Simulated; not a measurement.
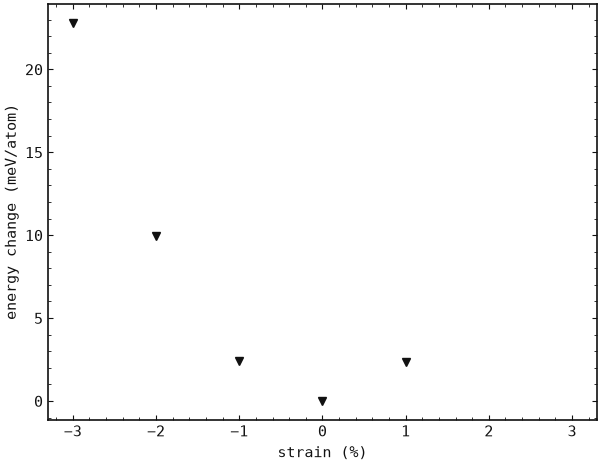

The plot gives the computed energy change against strain for ZrS₂, space group P-3m1 (No. 164).

Cell as given: a = 3.691 Å, b = 3.691 Å, c = 6.096 Å, α = 90.00°, β = 90.00°, γ = 120.00°; 3 atoms.

Method: energy, stress and cell of a relaxed crystal along a series of strains, atoms and what the cell freedom names relaxed within the symmetry; plane waves with PAW datasets, Γ-centred k mesh; energies extrapolated to zero smearing. Level: r2SCAN, no spin polarisation.

wave cutoff 500 eV; k mesh 12×12×6; occupations Gaussian; smearing width 0.02 eV; strain kind biaxial in the ab plane; cell freedom length and tilt of c free.

The points at strain 2 % and 3 % are left out of the plot. What values does the calculation give there?

```tsv
strain (%)	energy change (meV/atom)
2	9.12
3	20.12
```

Run times: 7 timed runs behind this (inputs of 3 atoms) took 6.3 to 44 s of wall time each (median 41 s), on one thread of Intel Xeon 6975P-C (Granite Rapids). The hosts were shared, and the program was a development build.
